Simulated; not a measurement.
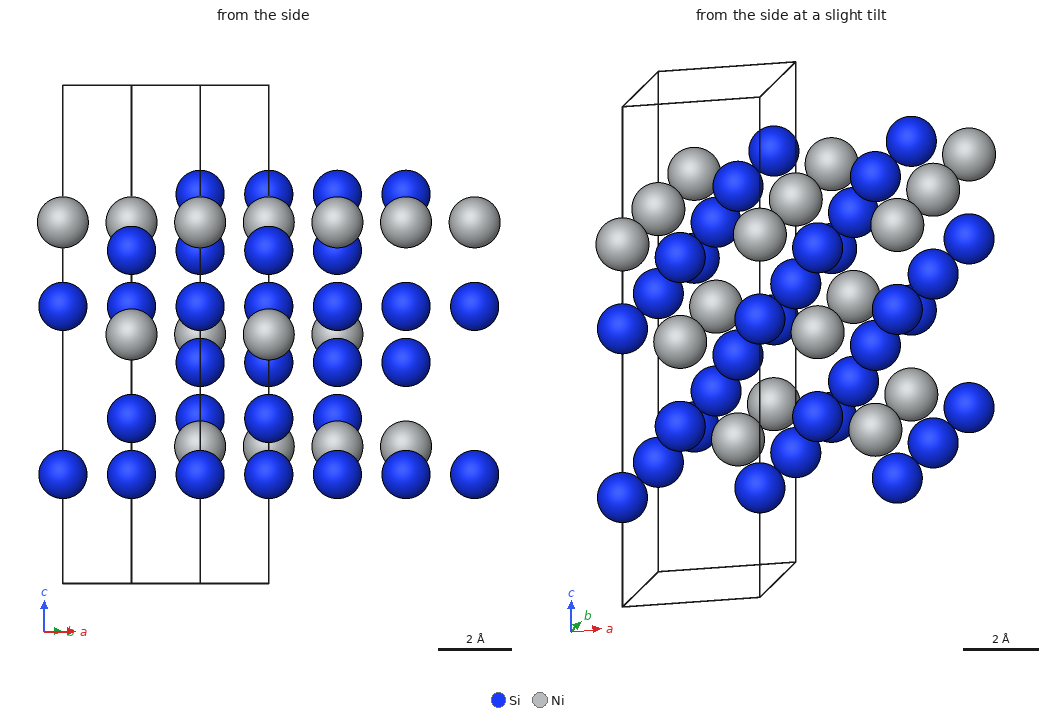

A spheres-only picture of a periodic slab, seen from the side and from the side at a slight tilt. The surface normal points up in side views; the box is the simulation cell. 2×2 cells are drawn in the plane, with atoms at the edges repeated.

The cell holds 6 Si, 3 Ni.

Are the two faces alike, and what ends them?

The top face ends in Si, the bottom face in Si. The two faces are alike.

What is the thickness of the slab?

About 8 Å from the lowest to the highest atom, with about 6 Å of vacuum to the next image.

What is the stacking of atomic planes, top to bottom?

Nine planes: Si / Ni / Si / Si / Ni / Si / Si / Ni / Si.

It goes back to a structure as deposited in the Crystallography Open Database. The crystal was then opened or pressed together across a cut. The program was used for an electronic-structure calculation on it.

At this level of theory the run's own cell isn't at rest (forces up to 0.7 eV/Å), so its distances can differ from those at equilibrium, the more so the softer the solid.

Cost: a run of the PBEsol single point behind this (9 atoms in its input) took 29 s of wall time on 2 threads of Intel Xeon Platinum 8259CL (Skylake/Cascade Lake), with a peak memory of 0.92 GiB. The host was shared, and the program was a development build.
